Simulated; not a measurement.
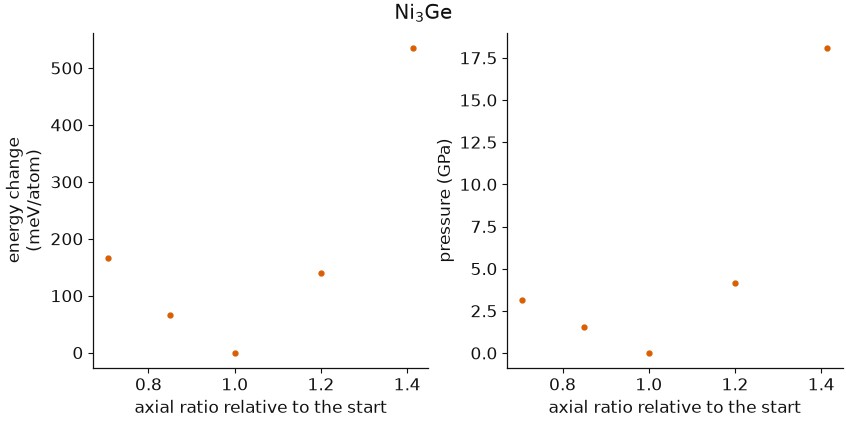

The plot gives the computed energy change and pressure against relative axial ratio for Ni₃Ge, space group Pm-3m (No. 221).

Starting cell:
```
CELL_PARAMETERS angstrom
3.53262 0.00000 0.00000
0.00000 3.53262 0.00000
0.00000 0.00000 3.53262
ATOMIC_POSITIONS crystal
Ni 0.50000 0.00000 0.50000
Ni 0.00000 0.50000 0.50000
Ni 0.50000 0.50000 0.00000
Ge 0.00000 0.00000 0.00000
```

How it was computed, with an electronic-structure code: deformation of a crystal at fixed volume, lengths along the axis scaled against those across it, fractional coordinates fixed, by plane-wave density functional theory with PAW datasets, free energies less that of the undisturbed cell, pressure positive in compression; scalar-relativistic. Level: r2SCAN, no spin polarisation.

wave cutoff 500 eV; k mesh 16×16×16; occupations Gaussian; smearing width 0.15 eV; k shift (0, 0, 0) (mesh steps); start relaxed; path tetragonal; axis direction (0, 0, 1) (Cartesian unit vector).

Question: At which relative axial ratio is the energy change least?

Answer: The lowest computed point is at relative axial ratio 1.000 (0 meV/atom).

Question: What does the pressure do across the range?

Answer: It goes from 3.2 GPa at relative axial ratio 0.707 to 18.1 GPa at 1.414, not monotonically, with a low of 0.0 GPa at 1.000.

Caveats: no spin polarisation, a magnetic state may lie lower.

Time and hardware: 5 of the runs behind this (r2SCAN single point; inputs of 4 atoms) took 72 s to 3.5 min of wall time each (median 3 min), on one thread of Intel Xeon at 2.5 GHz (Skylake/Cascade Lake). Launch command: `dft run input.yaml --threads 1 --pin off --max-ram 2560MiB --backend cpu --events-out ev --progress --plain --runs-dir out`. The hosts were shared, so the times are rough. The program was a development build.
